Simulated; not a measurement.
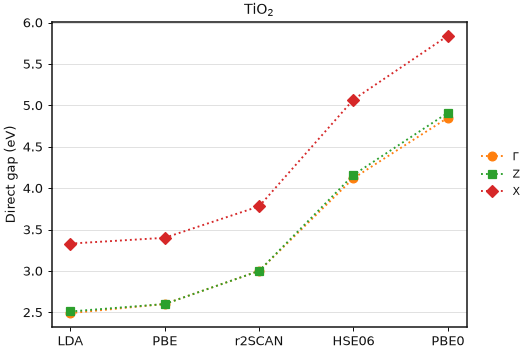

Direct gap at each named k point, by several methods on one cell of anatase TiO2, space group I4_1/amd, 6 atoms in the primitive cell; a = 3.784 Å, c = 9.515 Å (tetragonal axes). All runs are without spin-orbit coupling and carry no moments. In reduced coordinates of the cell that was run, Z is (0.5, 0.5, −0.5) and X is (−0.5, 0.5, 0). The cell is at 5 GPa in PBE. The smallest gap is indirect or lies off these points.

### Does HSE06 open these direct gaps by one amount over PBE?

The shifts are +1.52 eV at Γ, +1.56 eV at Z and +1.67 eV at X, and at points that aren't plotted +1.73 eV (N): over the named points that both runs hold, a spread of 0.21 eV on a mean of 1.62 eV, so one shift describes them only roughly.

### How do the methods rank at Γ?

From low to high: LDA 2.49, PBE 2.60, r2SCAN 3.00, HSE06 4.12, PBE0 4.85 eV.

| method | program | Γ (eV) | Z (eV) | X (eV) |
| --- | --- | --- | --- | --- |
| LDA | unnamed code | 2.49 | 2.51 | 3.33 |
| PBE | unnamed code | 2.60 | 2.60 | 3.40 |
| r2SCAN | unnamed code | 3.00 | 3.00 | 3.78 |
| HSE06 | unnamed code | 4.12 | 4.16 | 5.07 |
| PBE0 | unnamed code | 4.85 | 4.91 | 5.84 |

Settings. LDA: JTH PAW LDA, 10×10×10 k mesh, 1380 eV cutoff, Fermi-Dirac smearing of 0.05 eV. PBE: built-in PAW, 10×10×10 k mesh, 420 eV cutoff, Fermi-Dirac smearing of 0.05 eV. r2SCAN: built-in PAW, 10×10×10 k mesh, 500 eV cutoff, Fermi-Dirac smearing of 0.05 eV. HSE06: built-in PAW, 8×8×8 k mesh, 420 eV cutoff, Fermi-Dirac smearing of 0.05 eV. PBE0: built-in PAW, 6×6×6 k mesh, 420 eV cutoff, Fermi-Dirac smearing of 0.05 eV.

These are five of the 20 methods that were run on this cell. Runs that lie over 0.07 eV from the median of the programs for their method weren't drawn. LDA, GGA and most meta-GGA functionals understate gaps. r2SCAN, HSE06 and PBE0: the PAW data sets were made with another functional. Over all k points computed the smallest gap is 2.02 eV in LDA, 2.12 eV in PBE, 2.50 eV in r2SCAN, 3.66 eV in HSE06 and 4.41 eV in PBE0. In reduced coordinates of the cell that was run, N is (0, 0.5, −0.5).

Wall time of the runs with 6 atoms in the input: PBE band structure, 10 s on 2 threads; LDA single point, 67 s on 2 threads; r2SCAN band structure, 69 s on 2 threads; PBE0 single point, 70 s on 2 threads; HSE06 band structure, 6.1 min on one NVIDIA H100 GPU, with 2 threads. They ran on 2 threads of various AMD EPYC, Arm Neoverse and Intel Xeon processors, plus one NVIDIA H100 GPU for one of the runs. Each time covers all that its run computed. The hosts were shared with other jobs. The program was a development build.
